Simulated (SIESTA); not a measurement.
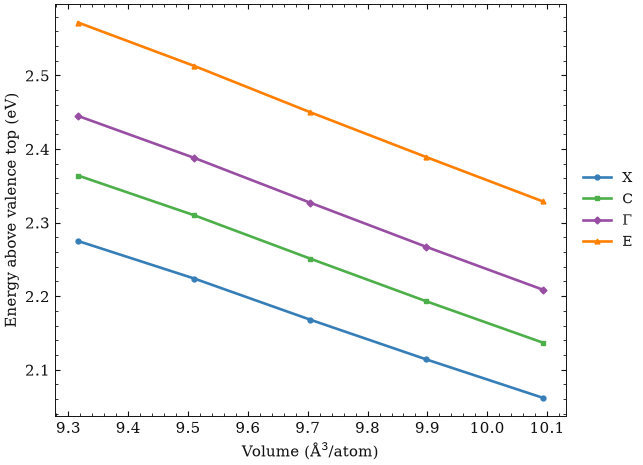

Lowest conduction level at each named k point, counted from the valence-band top at Γ. In reduced coordinates of the cell that was run, X is (−0.5, 0, 0), C is (−0.5, 0, 0.5) and E is (−0.5, 0.5, 0.5).

System: TiO2, space group P2_1/c (No. 14), 12 atoms in the cell. The cell is scaled at fixed shape and fractional positions. At 9.70 Å³/atom, a = 4.81 Å, b = 4.87 Å, c = 5.04 Å, α = 90.00°, β = 99.86°, γ = 90.00°. SIESTA; PBEsol, PseudoDojo 0.4 standard (PBEsol files), no spin polarisation, no spin-orbit coupling, 4×4×4 k mesh.

Question: How does each level move from 9.32 Å³/atom to 10.09 Å³/atom?

Answer: X falls by 0.22 eV, C falls by 0.22 eV, Γ falls by 0.24 eV and E falls by 0.24 eV.

Question: What are the deformation potentials dE/d ln V?

Answer: Straight lines against ln V have slopes of −2.7 eV at X, −2.9 eV at C, −3.0 eV at Γ and −3.0 eV at E.

The values:
```
       volume  X (eV)  C (eV)  Γ (eV)  E (eV)
 9.32 Å³/atom    2.28    2.36    2.45    2.57
 9.51 Å³/atom    2.22    2.31    2.39    2.51
 9.70 Å³/atom    2.17    2.25    2.33    2.45
 9.90 Å³/atom    2.11    2.19    2.27    2.39
10.09 Å³/atom    2.06    2.14    2.21    2.33
```

The basis of atomic orbitals isn't converged, which shifts gaps and empty levels. LDA, GGA and most meta-GGA functionals understate gaps. The usual form of TiO2 is rutile or anatase.

Cost: 5 timed runs behind this (PBEsol single point; inputs of 12 atoms) needed 3.6 to 3.9 min of wall time each (median 3.8 min), on one thread of Arm Neoverse V2. Launch command of the longest: `siesta TiO2.fdf > TiO2.out 2>&1`. The hosts were shared with other jobs.
